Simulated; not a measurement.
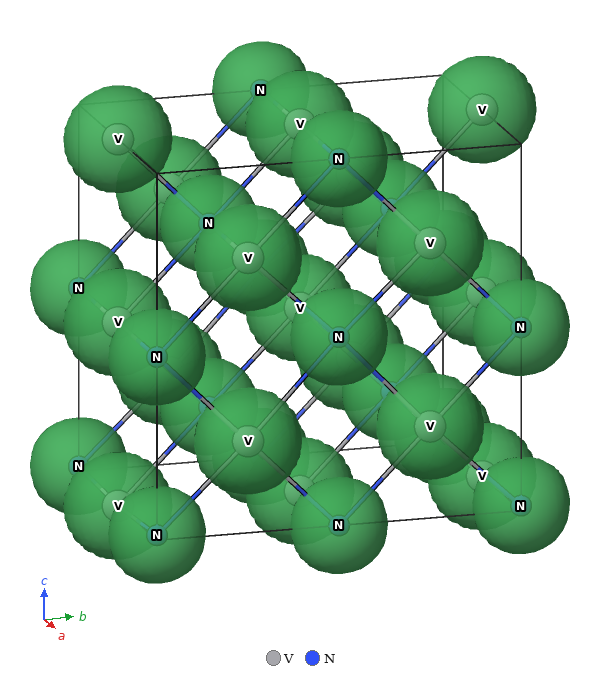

*VN. Isosurface of the valence electron density at 1 e/Å³ (green), seen slightly off an axis. Sticks mark near contacts.*

Space group Amm2; changed on purpose from its base cell (atom 5 (N) moved +0.080 A along Cartesian [1 1 0]); not relaxed (largest force 0.8 eV/Å); computed without spin polarisation.

These are results of DFT PBE, scalar-relativistic, plane waves, PAW, not measurements.

```
V N
1.0
     0.00000    0.00000    4.11658
     4.11658   -4.11658    0.00000
     4.11658    4.11658    0.00000
V N
8 8
Direct
  0.00000 0.25000 0.25000
  0.00000 0.75000 0.75000
  0.00000 0.25000 0.75000
  0.00000 0.75000 0.25000
  0.50000 0.00000 0.00000
  0.50000 0.50000 0.50000
  0.50000 0.00000 0.50000
  0.50000 0.50000 0.00000
  0.00000 0.00000 0.01374
  0.00000 0.50000 0.51374
  0.00000 0.00000 0.50000
  0.00000 0.50000 0.00000
  0.50000 0.25000 0.25000
  0.50000 0.75000 0.75000
  0.50000 0.25000 0.75000
  0.50000 0.75000 0.25000
```

Which contacts does the surface bridge?

At this value the density breaks into separate islands; it holds about 70 % of the electrons treated as valence (semicore included). It bridges none of the near contacts. It is pinched off along the shortest V–N (2.00 Å), V–N (2.06 Å) and V–N (2.12 Å) contacts. On the grid the lowest density along these lines, outside the cores, is 0.65 e/Å³ (V–N, 2.00 Å), 0.56 e/Å³ (V–N, 2.06 Å) and 0.49 e/Å³ (V–N, 2.12 Å).

Timing: the PBE single point behind this (8 atoms in its input) took 2 min of wall time on one thread of Intel Xeon Platinum 8488C (Sapphire Rapids), with a peak memory of 1.2 GiB. Command: `dft run input.yaml --threads 1 --pin off --max-ram 2560MiB --backend cpu --events-out ev --progress --plain --runs-dir out`. The host was shared, so the time is rough. The program was a development build.
